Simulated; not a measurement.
Consider MoSe2.

```
CELL_PARAMETERS angstrom
3.32115 0.00000 0.00000
-1.66058 2.87620 0.00000
0.00000 0.00000 36.04450
ATOMIC_POSITIONS crystal
Mo 0.66667 0.33333 0.90556
Mo 0.66667 0.33333 0.28254
Mo 0.33333 0.66667 0.71746
Mo 0.33333 0.66667 0.09444
Se 0.33333 0.66667 0.95146
Se 0.33333 0.66667 0.32838
Se 0.66667 0.33333 0.76336
Se 0.66667 0.33333 0.14033
Se 0.33333 0.66667 0.85967
Se 0.33333 0.66667 0.23664
Se 0.66667 0.33333 0.67162
Se 0.66667 0.33333 0.04854
```

Space group P-3m1; a structure from a database of computed crystals, not necessarily the ambient phase; computed without spin polarisation.

Theory: DFT PBE, scalar-relativistic, plane waves, PAW.

Q: What will maps of the valence pseudo-density and electron localisation function show?

A: Mo–Se (2.53 Å): ρ is about 0.53 e/Å³ halfway; the ELF is about 0.50 at the midpoint.

Q: Metal or insulator at this level of theory?

A: It is gapped, with a Kohn–Sham gap of 1.2 eV on the k-point mesh, an upper bound to the gap of this method.

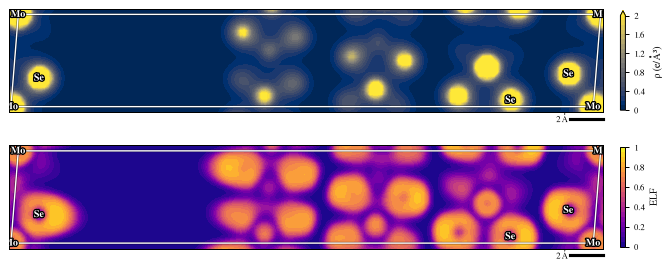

Computed valence pseudo-density and electron localisation function on the (111) plane of the conventional cell, in this order. Atoms just off the plane (Mo, 0.3 Å away and Se, 0.4 Å away) can leave unmarked features too.

In a PAW calculation such maps are meaningful between the atoms, not at the nuclei.

Timing: the PBE single point behind this (12 atoms in its input) took 54 s of wall time on 2 threads of Intel Xeon at 2.7 GHz, with a peak memory of 1.1 GiB. Launch command: `dft run input.yaml --threads 2 --pin off --max-ram 5120MiB --backend cpu --events-out ev --progress --plain --runs-dir out`. The host was shared with other jobs. The program was a development build.
